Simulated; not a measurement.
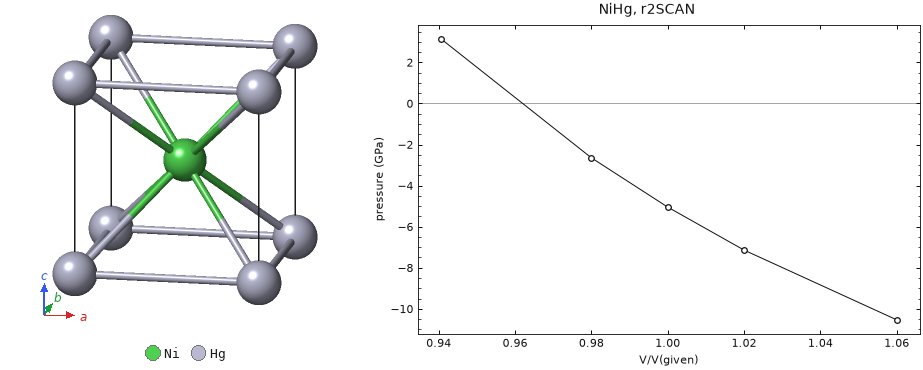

Computed with an electronic-structure code: periodic Kohn-Sham DFT of a crystal at fixed atoms, scaled to the stated factor times the given cell; pressure positive in compression. Level: r2SCAN, no spin-orbit coupling.

method frozen-core PAW; relativity scalar; k mesh 11×11×10; occupations Fermi–Dirac; smearing width 0.05 eV; wave cutoff 500 eV; PAW set soft_2.

Cell as given: a = 3.102 Å, b = 3.102 Å, c = 3.258 Å, α = 90.00°, β = 90.00°, γ = 90.00°; 2 atoms.

Caption: Pressure against V/V(given) for NiHg, space group P4/mmm (No. 123). The conventional cell is drawn beside the plot.

V(given) is 15.67 Å³/atom.

The pressure falls from 3.2 GPa at V/V(given) 0.941 to −10.5 GPa at 1.060, and changes sign near 0.962. The volume at zero pressure from a fit of the pressures is 15.1 Å³/atom. The bulk modulus from that fit is 140 GPa.

Note: PAW files made with PBE; field gradient without spin-orbit coupling on heavy atoms; no gap: field gradients move with the k mesh; no spin-orbit coupling on heavy atoms; shape and atomic fractions are frozen while scaling, which makes layered, chain and framework solids too stiff.

Timing: 5 timed runs behind this (inputs of 2 atoms) needed 14 to 26 s of wall time each (median 16 s), on one thread (processor not recorded). The program was a development build.
